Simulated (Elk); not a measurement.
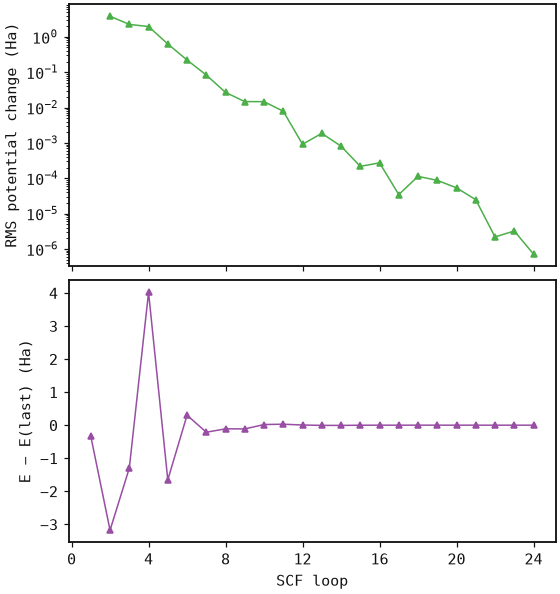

The plot shows the SCF loops of a calculation: RMS potential change, total energy less its last value. The target for the potential change is 10⁻⁶ Ha, and the program also tests an averaged energy change.

System: MnNi (Pm-3m, 2 atoms in the cell; volume scaled by 1.04).
Method: DFT, PBE, all-electron APW+lo, Dirac cores, scalar-relativistic bands (Elk); R·Gmax 8, smearing of 0.054 eV, 10×10×10 k-mesh, collinear spins.

Was self-consistency reached?

Converged, in 24 loops. The potential change falls unevenly and jumps up by a factor of two or more twice on the way down. One closing loop follows, which isn't drawn. The state reached needn't be the lowest one.

What is the potential change at the start and at the end?

It starts near 4 and ends near 7 × 10⁻⁷ Ha.

The Elk run behind this (2 atoms in its input) took 2.3 min of wall time on one thread (processor not recorded).
